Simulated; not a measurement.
Cell and atoms:

```
Al Ru
1.0
     3.10156    0.00000    0.00000
     0.00000    3.10156    0.00000
     0.00000    0.00000   14.35958
Al Ru
6 4
Cartesian
  0.0000 0.0000 0.0000
  1.5508 1.5508 4.3956
  0.0000 0.0000 2.7842
  1.5508 1.5508 7.1798
  0.0000 0.0000 11.5753
  1.5508 1.5508 9.9640
  1.5508 1.5508 1.5219
  0.0000 0.0000 5.6579
  0.0000 0.0000 8.7017
  1.5508 1.5508 12.8377
```

What does this file describe?

Answer. The stoichiometry is Al$_{3}$Ru$_{2}$. The structure has I4/mmm (No. 139) symmetry and a body-centred tetragonal lattice. Content of the cell: 6 Al, 4 Ru (Z = 2). By contacts within bonding range, the coordination numbers are Al 9 to 10 (mean 9.3) and Ru 8. Some metal-metal contacts may not be counted.

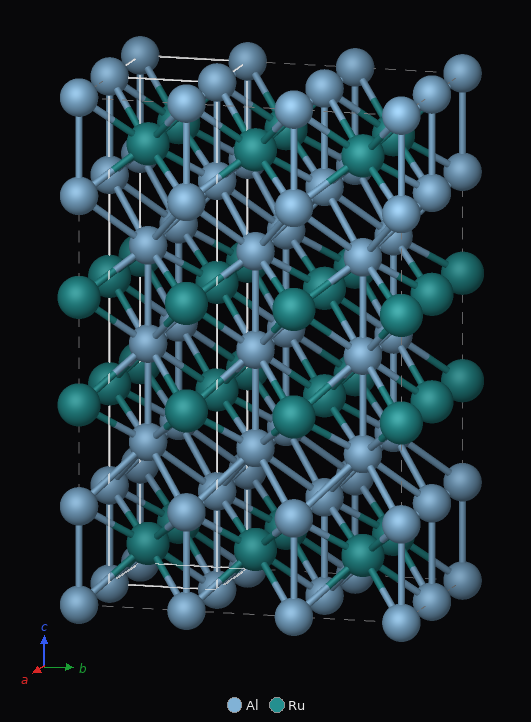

Ball-and-stick representation of a periodic structure, projected slightly off an axis. The conventional unit cell (solid box) is repeated to 2×3×1 cells. Colours: aluminium light blue, ruthenium teal.

Its origin is a structure listed in the Materials Project. Earlier steps of the study may have refined or changed the cell and positions. It was run through an electronic-structure code as a DFT input.

At this level of theory the cell isn't at rest (stretched, at -9 GPa), so its distances can differ from those at equilibrium, the more so the softer the solid.

The LDA single point behind this (5 atoms in its input) took 6.4 min of wall time on one thread of Intel Xeon at 2.5 GHz (Skylake/Cascade Lake), with a peak memory of 1.5 GiB. Launch command: `dft run input.yaml --threads 1 --pin off --max-ram 2560MiB --backend cpu --events-out ev --progress --plain --runs-dir out`. The host was shared, and the program was a development build.
